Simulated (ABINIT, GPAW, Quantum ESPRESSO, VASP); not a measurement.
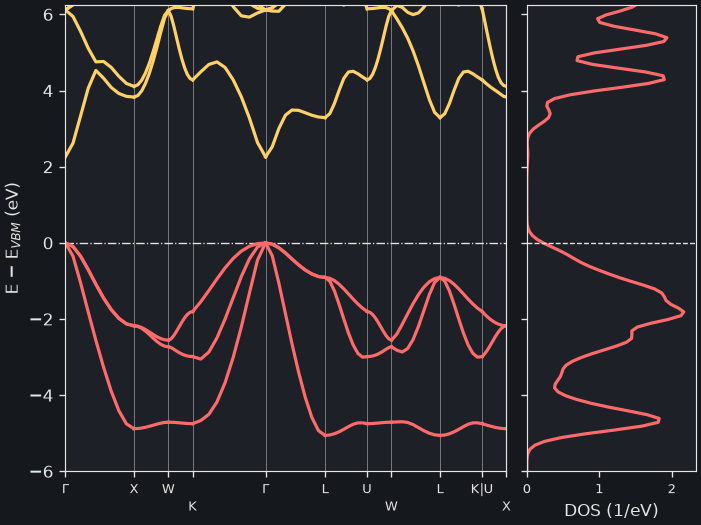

Band structure and density of states. Energies are counted from the top of the valence band. The DOS curve is built from the levels of the k mesh with Gaussians 0.55 eV wide, which also blur the band edges; ripples of that width can come from the mesh.

Q: Which system does the plot belong to?
A. fluorite-type PbF$_{2}$, space group Fm-3m (No. 225), 3 atoms in the primitive cell (cubic a = 5.927 Å); PBEsol
B. rocksalt AgBr, space group Fm-3m (No. 225), 2 atoms in the primitive cell (cubic a = 5.740 Å); r2SCAN
C. zincblende CdTe, space group F-43m (No. 216), 2 atoms in the primitive cell (cubic a = 6.410 Å); PBE0
D. rocksalt LiF, space group Fm-3m (No. 225), 2 atoms in the primitive cell (cubic a = 4.028 Å); PBE

A: C. A semiconductor. The gap along this path is 2.26 eV and direct: both edges lie at Γ. Three bands meet at the valence-band top at Γ: it is triply degenerate (spin aside). The top valence band spans 2.6 eV and the lowest conduction band 3.8 eV. A face-centred cubic lattice: the path Γ–X–W–K–Γ–L–U–W–L–K|U–X runs through the special points of its Brillouin zone.

VASP 6.6.1; PBE0, VASP PAW PBE potentials, release 64 (Cd, Te), no spin polarisation, no spin-orbit coupling, 6×6×6 k mesh, 520 eV cutoff, Gaussian smearing of 0.02 eV.

The PAW data sets were made with another functional. Spin-orbit coupling is left out, which matters for Te. The cell is at 3 GPa in this functional.

Wall times: PBEsol band structure in Quantum ESPRESSO (3 atoms), 66 s on 2 MPI ranks. The hosts were shared with other jobs, which can slow a run.
